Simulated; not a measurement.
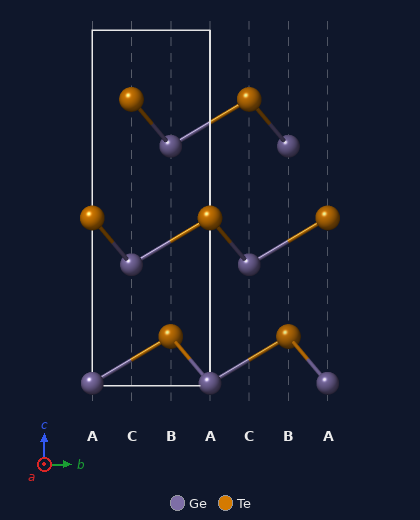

The picture looks along a close-packed row of the hexagonal mesh; c points upwards. The dashed lines mark the three columns A (0, 0), B (1/3, 2/3) and C (2/3, 1/3). The sequence starts with the first layer at or above the cell's origin.

GeTe (space group R3m, No. 160): the end point of a relaxation with DFT, r2SCAN+rVV10, plane waves, PAW.

Q: Give the sequence of layers in one repeat, with element and column.

A: Ge(A) – Te(B) – Ge(C) – Te(A) – Ge(B) – Te(C) (six layers in 10.91 Å).

Q: How are the Te layers alone stacked?

A: Te layers alone: BAC, the cubic close-packed type.

Q: Which positions between or in the Te layers do the other atoms fill?

A: Ge: three octahedral sites in each hexagonal cell.

Heights of the layers:

```
layer  atoms (column)  height (Å)  to next (Å)
    1           Ge(A)        0.08         1.44
    2           Te(B)        1.51         2.20
    3           Ge(C)        3.71         1.44
    4           Te(A)        5.15         2.20
    5           Ge(B)        7.35         1.44
    6           Te(C)        8.79         2.20
```

The r2SCAN+rVV10 relaxation behind this (2 atoms in its input) took 14 s (wall time) on 4 threads of AMD EPYC 9R14 (Zen 4), with a peak memory of 0.75 GiB. Launch command: `dft run input.yaml --threads 4 --pin off --max-ram 7372MiB --backend cpu --events-out ev --progress --plain --runs-dir out`. The host was shared with other jobs. The program was a development build.
